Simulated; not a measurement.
```yaml
crystal:
  lattice:
    - [4.30072, 0.00000, 0.00000]
    - [0.00000, 4.30072, 0.00000]
    - [0.00000, 0.00000, 4.30072]
  atoms:
    - { symbol: Mn, position: [0.50000, 0.50000, 0.50000] }
    - { symbol: Mn, position: [0.00000, 0.50000, 0.50000] }
    - { symbol: Mn, position: [0.50000, 0.00000, 0.50000] }
    - { symbol: Mn, position: [0.50000, 0.50000, 0.00000] }
    - { symbol: N, position: [0.00000, 0.00000, 0.00000] }
```

Space group Pm-3m; a structure taken from a database or generated by program, which may or may not match a known phase; spin-polarised.

The calculation used DFT PBE, scalar-relativistic, plane waves, PAW.

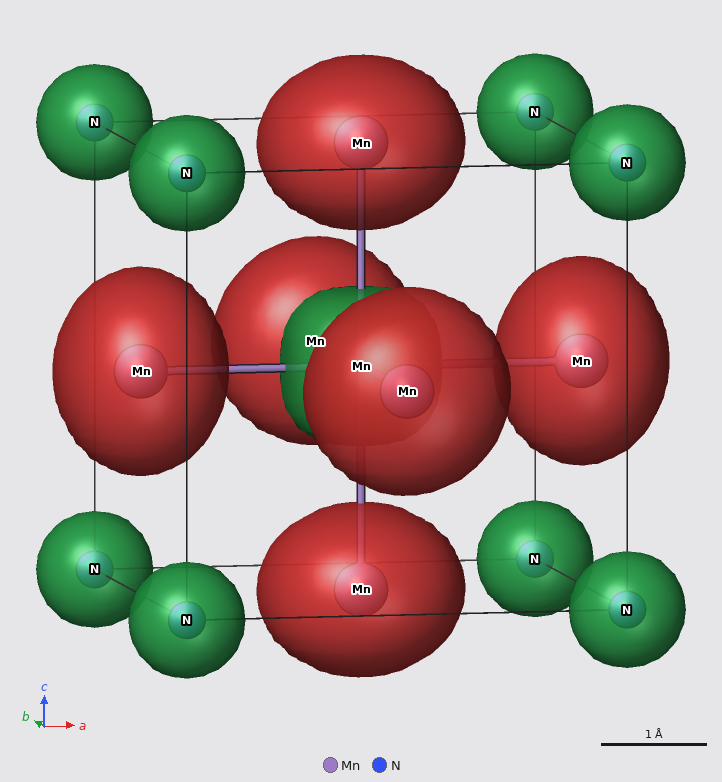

Mn4N. Isosurfaces of the spin density at +0.15 (green) and −0.15 e/Å³ (red), seen slightly off an axis. Sticks mark near contacts.

In a PAW calculation such maps are meaningful between the atoms, not at the nuclei.

Describe the spin distribution.

Answer. The largest spin moments sit on Mn: +1.4 μB and −2.9 μB (×3) in one cell of 5 atoms, with smaller moments on other sites: N (up to +0.43 μB): ferrimagnetic (opposed moments on unlike sites) in this solution. The cell of the calculation (5 atoms) carries 7.8 μB of net spin moment.

Run time: the run behind this (5 atoms in its input, 2 SCF iterations) needed 2.3 min on one thread of Intel Xeon Platinum 8259CL (Skylake/Cascade Lake), with a peak memory of 0.65 GiB. Launch command: `dft run input.yaml --threads 1 --pin off --max-ram 2560MiB --backend cpu --events-out ev --progress --plain --runs-dir out`. The host was shared with other jobs. The program was a development build.
